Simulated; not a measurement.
In3As3H2: single-point calculation (part 2 of 2)

Continued. System: In3As3H2 (slab, 16 atoms in the cell). Method: DFT PBE+D3(BJ), scalar-relativistic, plane waves, PAW, no spin polarisation; cutoff 420 eV, 2×3×1 k-mesh, Gaussian smearing of 0.1 eV. The structure derives from an entry of the Crystallography Open Database. It belongs to a series of runs on one base structure; here: the slab at its places in the relaxed adsorbed structure.

Geometry of the input (Å; fractional positions):
```
8.6439  0.0000  0.0000
0.0000  6.1121  0.0000
0.0000  0.0000  26.7962
In 0.2500  0.5000  0.3519
In 0.7500  0.5000  0.3519
As 0.5000  0.2500  0.3519
As 0.0000  0.2500  0.3519
In 0.4990  -0.0194  0.4311
In 0.0015  0.0048  0.4355
As 0.7542  0.7401  0.4333
As 0.2464  0.7370  0.4328
In 0.7607  0.4343  0.5014
In 0.2448  0.4392  0.5027
As 0.0028  0.1989  0.5259
As 0.5023  0.2117  0.5155
H  0.2524  0.6640  0.2984
H  0.7485  0.6681  0.2991
H  0.5014  0.1103  0.3050
H  0.0001  0.0943  0.3077
```

## Log, continued
```
  k-point 0: bands = ["-36.9414", "-36.9053", "-36.8983", "-36.8969", "-36.8660", "-36.8650", "-36.8615", "-36.8551", "-36.8254", "-36.8241", "-36.7920", "-36.7838", "-36.7745", "-36.7655", "-36.7646", "-36.7629", "-36.7560", "-36.7481", "-36.7381", "-36.7344", "-36.6449", "-36.6405", "-36.6183", "-36.6154", "-36.6048", "-36.3190", "-36.3158", "-36.2639", "-36.2613", "-36.2436", "-16.3515", "-16.3417", "-16.2962", "-16.2818", "-16.2553", "-16.2086", "-16.1978", "-16.1806", "-16.1684", "-16.1393", "-16.1335", "-16.0957", "-16.0877", "-16.0656", "-16.0406", "-16.0284", "-16.0102", "-16.0008", "-15.9835", "-15.9601", "-15.9503", "-15.9455", "-15.9364", "-15.9273", "-15.9152", "-15.9119", "-15.8187", "-15.8086", "-15.7985", "-15.7945", "-13.2070", "-12.4274", "-12.3666", "-11.9496", "-11.6563", "-11.3049", "-7.4090", "-7.3855", "-7.0939", "-6.8535", "-6.7917", "-5.9374", "-5.7308", "-4.5464", "-4.4515", "-4.1178", "-4.0331", "-3.9982", "-3.6049", "-3.5418", "-3.4699", "-3.3668", "-2.7087", "-2.6927", "-2.1491", "-1.9556", "-0.9528", "-0.4293", "0.2058", "0.2589", "0.3855", "0.6040", "0.9745", "1.0297", "1.2866", "1.5327", "1.8543", "2.0142", "2.4891", "2.6332", "2.7367", "2.7544", "2.8231", "2.9237"]
  k-point 1: bands = ["-36.9414", "-36.9053", "-36.8983", "-36.8969", "-36.8660", "-36.8650", "-36.8615", "-36.8551", "-36.8254", "-36.8241", "-36.7920", "-36.7838", "-36.7745", "-36.7655", "-36.7646", "-36.7629", "-36.7560", "-36.7481", "-36.7381", "-36.7344", "-36.6449", "-36.6405", "-36.6183", "-36.6154", "-36.6048", "-36.3190", "-36.3158", "-36.2639", "-36.2613", "-36.2436", "-16.3565", "-16.3346", "-16.2905", "-16.2783", "-16.2528", "-16.2090", "-16.1913", "-16.1796", "-16.1732", "-16.1397", "-16.1309", "-16.0951", "-16.0874", "-16.0715", "-16.0415", "-16.0365", "-16.0073", "-16.0029", "-15.9923", "-15.9723", "-15.9532", "-15.9464", "-15.9344", "-15.9281", "-15.9143", "-15.9106", "-15.8178", "-15.8086", "-15.7981", "-15.7945", "-12.9935", "-12.4041", "-12.3851", "-11.9114", "-11.8884", "-11.3094", "-7.4775", "-7.3918", "-7.1459", "-7.1291", "-6.8797", "-6.0251", "-5.7189", "-4.9465", "-4.4870", "-3.9864", "-3.8866", "-3.5460", "-3.4634", "-3.3355", "-3.2705", "-3.1000", "-2.7440", "-2.6749", "-2.4423", "-2.2905", "-0.6107", "-0.5188", "-0.1991", "0.3017", "0.4851", "0.7721", "0.9208", "1.4807", "1.8249", "1.8741", "2.2131", "2.4948", "2.7268", "2.7652", "2.9611", "3.0879", "3.2808", "3.4000"]
  k-point 2: bands = ["-36.9414", "-36.9053", "-36.8983", "-36.8969", "-36.8660", "-36.8650", "-36.8615", "-36.8551", "-36.8254", "-36.8241", "-36.7920", "-36.7838", "-36.7745", "-36.7655", "-36.7646", "-36.7629", "-36.7560", "-36.7481", "-36.7381", "-36.7344", "-36.6449", "-36.6405", "-36.6183", "-36.6154", "-36.6048", "-36.3190", "-36.3158", "-36.2639", "-36.2613", "-36.2436", "-16.3498", "-16.3386", "-16.2963", "-16.2787", "-16.2385", "-16.2300", "-16.1919", "-16.1819", "-16.1675", "-16.1502", "-16.1225", "-16.0964", "-16.0808", "-16.0676", "-16.0468", "-16.0297", "-16.0123", "-16.0002", "-15.9731", "-15.9600", "-15.9514", "-15.9450", "-15.9376", "-15.9287", "-15.9206", "-15.9195", "-15.8133", "-15.8081", "-15.8045", "-15.7955", "-12.9057", "-12.8731", "-12.1833", "-12.1155", "-11.5818", "-11.3254", "-7.3769", "-7.3316", "-6.9827", "-6.9270", "-6.2063", "-6.0096", "-5.1384", "-5.0459", "-4.5272", "-4.4774", "-4.0145", "-4.0024", "-3.8905", "-3.8625", "-3.3365", "-3.2146", "-3.1947", "-3.1416", "-2.6651", "-2.2785", "-0.2315", "-0.1047", "0.4191", "0.4436", "0.9316", "1.1501", "1.2912", "1.3392", "1.7118", "1.7858", "1.9381", "1.9437", "2.5456", "2.6060", "2.9442", "2.9469", "3.1549", "3.2595"]
  k-point 3: bands = ["-36.9414", "-36.9053", "-36.8983", "-36.8969", "-36.8660", "-36.8650", "-36.8615", "-36.8551", "-36.8254", "-36.8241", "-36.7920", "-36.7838", "-36.7745", "-36.7655", "-36.7646", "-36.7629", "-36.7560", "-36.7481", "-36.7381", "-36.7344", "-36.6449", "-36.6405", "-36.6183", "-36.6154", "-36.6048", "-36.3190", "-36.3158", "-36.2639", "-36.2613", "-36.2436", "-16.3517", "-16.3372", "-16.2909", "-16.2746", "-16.2361", "-16.2283", "-16.1855", "-16.1746", "-16.1660", "-16.1581", "-16.1205", "-16.0993", "-16.0800", "-16.0740", "-16.0481", "-16.0374", "-16.0095", "-16.0017", "-15.9816", "-15.9722", "-15.9559", "-15.9450", "-15.9347", "-15.9284", "-15.9222", "-15.9189", "-15.8126", "-15.8083", "-15.8037", "-15.7954", "-12.7446", "-12.7113", "-12.1828", "-12.1363", "-11.7605", "-11.4909", "-7.4342", "-7.3602", "-6.9560", "-6.8950", "-6.2510", "-6.1675", "-5.4700", "-5.4339", "-4.2806", "-4.2564", "-4.1240", "-4.1071", "-3.7279", "-3.6983", "-3.2830", "-3.2346", "-3.0383", "-2.8328", "-2.6469", "-2.2095", "-0.2782", "-0.1671", "0.4782", "0.5430", "1.1052", "1.1314", "1.3899", "1.5925", "2.1989", "2.2867", "2.5452", "2.5788", "2.6850", "2.8065", "2.9255", "2.9902", "3.3198", "3.3412"]
```

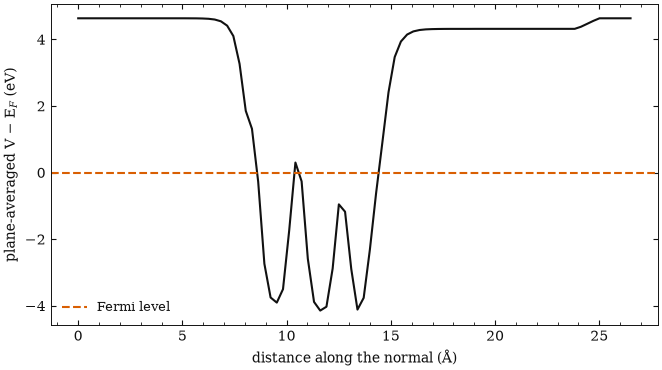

Plane average of the electrostatic potential energy of an electron across the cell, from the Fermi level. The vacuum level lies 4.31 eV above the Fermi level on the upper side and 4.63 eV on the lower.

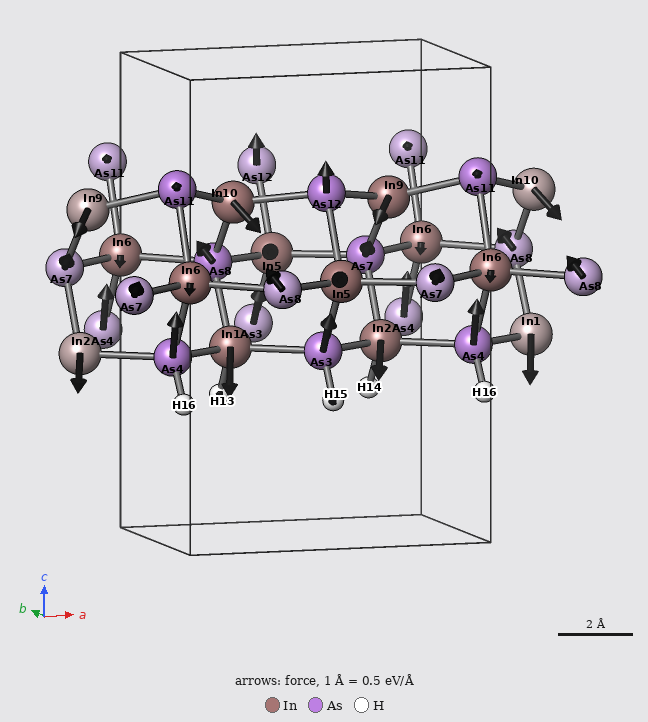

Forces on the atoms as black arrows (ball-and-stick view of the cell of the calculation, with the vacuum cut short, seen slightly off an axis; neighbours outside the cell are drawn fainter; atoms are numbered from 1 in the order of the input); the smallest are left out. The largest act on In1 (0.71 eV/Å); As4 (0.67 eV/Å); As3 (0.63 eV/Å); In10 (0.63 eV/Å), among others. The geometry is not a stationary point of this energy.

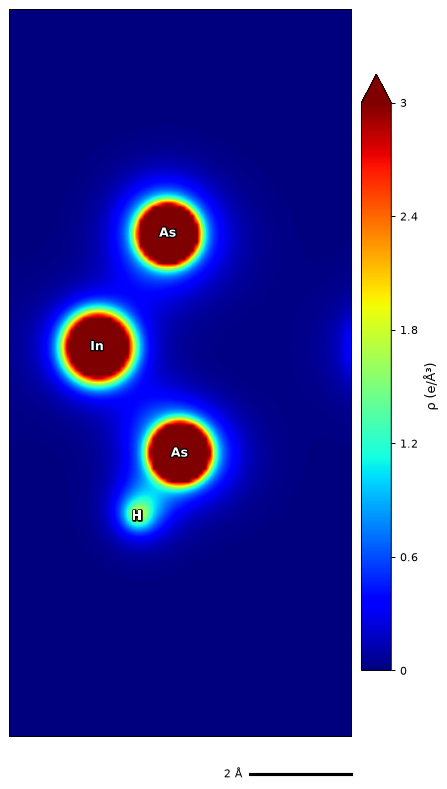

Valence charge density (pseudo) on the (100) plane of the calculation cell, a cut from vacuum to vacuum. The section cuts through As, In and H sites. As–H (1.52 Å): ρ at the midpoint is about 1.4 e/Å³, with its minimum of 1 e/Å³ about 0.9 Å from As. In–As (2.67 Å): the density is about 0.38 e/Å³ at the midpoint. In–As (2.69 Å): the density is about 0.39 e/Å³ at the midpoint. The density dies away to nearly zero in the vacuum. In a PAW calculation such maps are meaningful between the atoms, not at the nuclei.

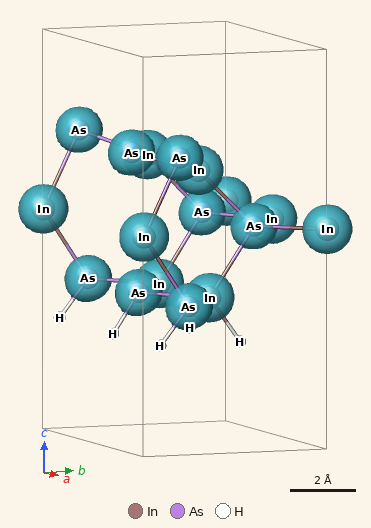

Isosurface of the valence charge density (pseudo) at 1.5 e/Å³ (cyan), seen slightly off an axis. Sticks mark near contacts. At this value the density breaks into separate islands; it holds about 60 % of the electrons treated as valence (semicore included). It is pinched off along the As–H (1.52 Å), In–H (1.75 Å), In–As (2.61 Å) and In–As (2.65 Å) contacts. On the grid the lowest density along these lines, outside the cores, is 1 e/Å³ (As–H, 1.52 Å), 0.67 e/Å³ (In–H, 1.75 Å), 0.42 e/Å³ (In–As, 2.61 Å) and 0.39 e/Å³ (In–As, 2.65 Å).

Timing: the PBE+D3(BJ) single point behind this (16 atoms in its input) took 18 s of wall time on 4 threads of Intel Xeon Platinum 8259CL (Skylake/Cascade Lake), with a peak memory of 2.5 GiB. The command was `dft run input.yaml --threads 4 --pin off --max-ram 10240MiB --backend cpu --events-out ev --progress --plain --runs-dir out`. The host was shared, so the time is rough. The program was a development build.
